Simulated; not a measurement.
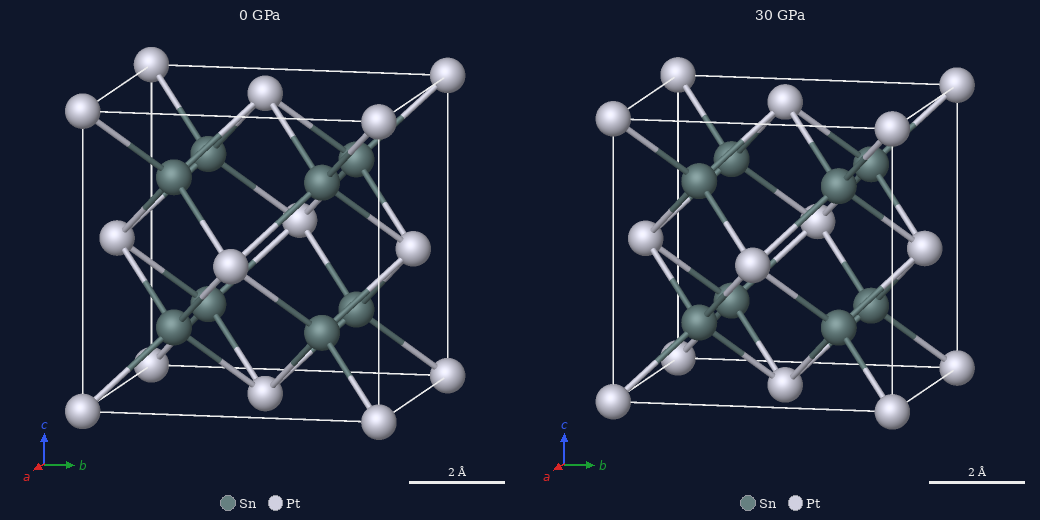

Sn2Pt, fluorite (CaF₂ type), space group Fm-3m (No. 225), relaxed (cell and atoms) under a series of hydrostatic pressures; the conventional cell is drawn at the lowest and the highest, to one scale (sticks follow a distance rule). The start was a structure as deposited in the Crystallography Open Database.

Alike in all runs: unnamed code; functional PBEsol; potentials built-in PAW; cutoff 420 eV; k mesh 7 × 7 × 7 on the run's cell of 3 atoms; occupations fermi-dirac, width 0.05 eV; no spin polarisation; no spin-orbit coupling.

```tsv
pressure (GPa)	volume (Å³/atom)	a (Å)
0.0	22.434	6.457
2.0	22.048	6.420
5.0	?	?
10.0	20.798	6.296
20.0	19.644	6.177
30.0	18.759	6.083
```

> Fit a third-order Birch-Murnaghan equation to the rows given and use it to fill in the volume that is left out.

The fit gives V0 = 22.43 Å³/atom, B0 = 111 GPa and B0′ = 4.6, which puts the volume at 5.0 GPa at 21.53 Å³/atom. The run gave volume 21.530 Å³/atom; a 6.369 Å.

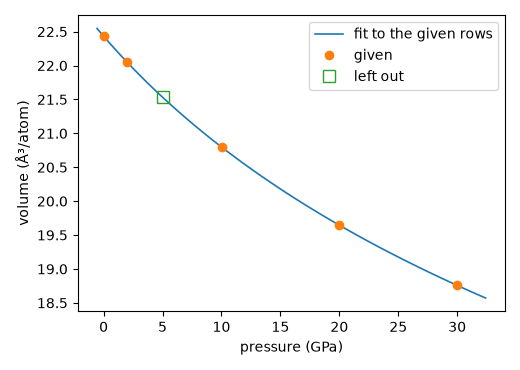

Volume against pressure, with the fit. The structure was kept in its own symmetry, so a change to another phase within this range wouldn't be seen.

Caveat: the plane-wave basis is chosen anew once the cell has moved, so the energies of steps on either side of that aren't comparable; spin-orbit coupling is left out, which matters for Pt, if less for volumes and forces than for levels.

Timing: 6 timed runs behind this (PBEsol cell relaxation; inputs of 3 atoms) needed 2.9 to 3.8 s of wall time each (median 3.4 s), on 2 threads of Intel Xeon 6975P-C (Granite Rapids). Launch command: `dft run input.yaml --threads 2 --pin off --max-ram 5632MiB --backend cpu --events-out ev --progress --plain --runs-dir out`. The hosts were shared, so the times are rough. The program was a development build.
